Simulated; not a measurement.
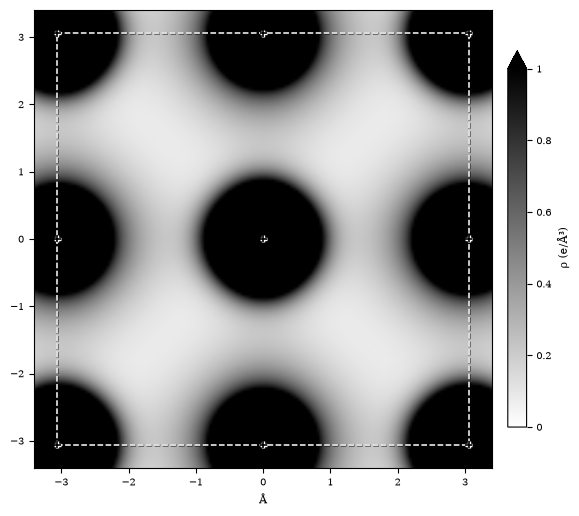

The valence charge density (pseudo) on a plane through atoms (crosses mark nuclei in the plane).

All numbers below come from DFT PBEsol, scalar-relativistic, plane waves, PAW.

Candidates:
A. YSb, a = 6.12 Å, b = 6.12 Å, c = 6.12 Å, α = 90.00°, β = 90.00°, γ = 90.00°. Space group Fm-3m.
B. YMn$_{2}$, a = 7.05 Å, b = 7.05 Å, c = 7.05 Å, α = 90.00°, β = 90.00°, γ = 90.00°. Space group Fd-3m; changed on purpose from its base cell (volume × 0.97); computed pressure about 5 GPa in this cell; spin-polarised.
C. Mg, a = 4.50 Å, b = 4.50 Å, c = 4.50 Å, α = 90.00°, β = 90.00°, γ = 90.00°. Space group Fm-3m.

Q: Which system is this?

A: Candidate A: YSb on the (001) plane of the conventional cell, which holds Y and Sb. Y–Sb (3.06 Å): the density is about 0.23 e/Å³ at the midpoint.

Cost: 3 timed runs behind this needed 12 to 62 s of wall time each, on one thread of Arm Neoverse V1 or Arm Neoverse V2. The hosts were shared with other jobs. The program was a development build.
